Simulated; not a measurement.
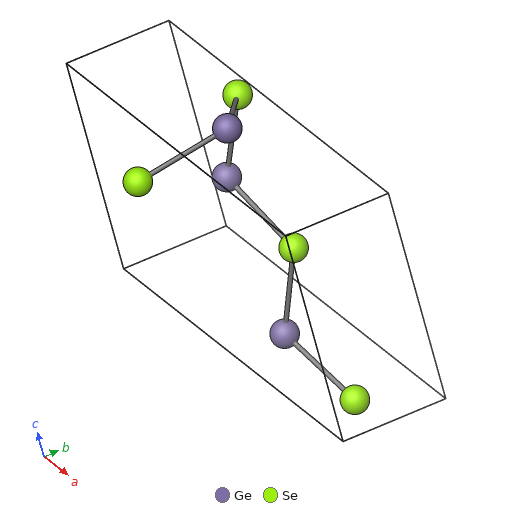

System: substitution (removed Ge, added Zr) in GeSe₂. The picture shows the cell.

Starting cell:
```
CELL_PARAMETERS angstrom
-3.03370 3.03370 4.82570
3.03370 -3.03370 4.82570
3.03370 3.03370 -4.82570
ATOMIC_POSITIONS crystal
Ge 0.50000 0.50000 0.00000
Ge 0.25000 0.75000 0.50000
Se 0.37500 0.85870 0.98370
Se 0.14130 0.12500 0.51630
Se 0.87500 0.39130 0.01630
Se 0.60870 0.62500 0.48370
```

How it was computed, with an electronic-structure code: charge states of a point defect in a periodic supercell, each relaxed, energies over the elements' standard states with the Fermi level at the host's valence band top, point-charge and potential alignment terms added, no band filling term, levels over that top; plane waves with PAW datasets; energies extrapolated to zero smearing. Level: PBE, allowed.

- host atoms in supercell: 48
- wave cutoff: 420 eV
- k mesh: 2×2×2
- occupations: Gaussian
- smearing width: 0.01 eV
- k shift: (0, 0, 0) (mesh steps)
- start displacement: 0 Å
- defect kind: substitution
- removed element: Ge
- added element: Zr
- defect place: (0.5, 0.5, 0) (fraction of the host cell vector)
- host gap: 1.62 eV
- static dielectric xx yy zz: (9.98, 9.98, 11.18)

Describe the result: the formation energy of each charge state against the Fermi level.

The stable charge changes at 1.52 eV (0/−1) above the valence band top. Of the charges run, the lowest is 0 at the valence band top, 0 at mid-gap and −1 at the conduction band bottom, 1.62 eV higher. With the Fermi level at mid-gap the formation energy is −2.0 eV against the elements' standard states.

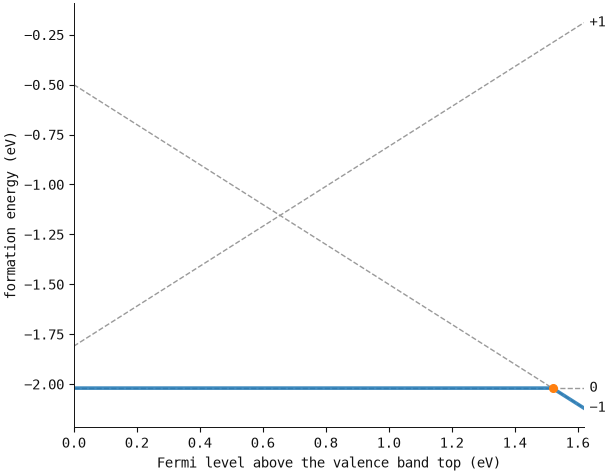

The thick line follows the lowest charge state; the axis spans the host's computed gap.

Caveats: a crossing between the sampled k points may be missed; charged cell in a neutralising background; coarse k mesh; fractional moment from partly filled bands; narrow smearing for a metal; small supercell; symmetry that the supercell leaves at the site kept.

Wall time of the runs with 48 atoms in the input: PBE single point, 57 s; PBE relaxation (3 runs), 5 to 8.7 min each. They ran on 4 threads of Intel Xeon Platinum 8259CL (Skylake/Cascade Lake). Launch command: `dft run input.yaml --threads 4 --pin off --max-ram 10240MiB --backend cpu --events-out ev --progress --plain --runs-dir out`. The times give a sense of scale, and aren't a controlled comparison. The machines were shared, and the program was a development build.
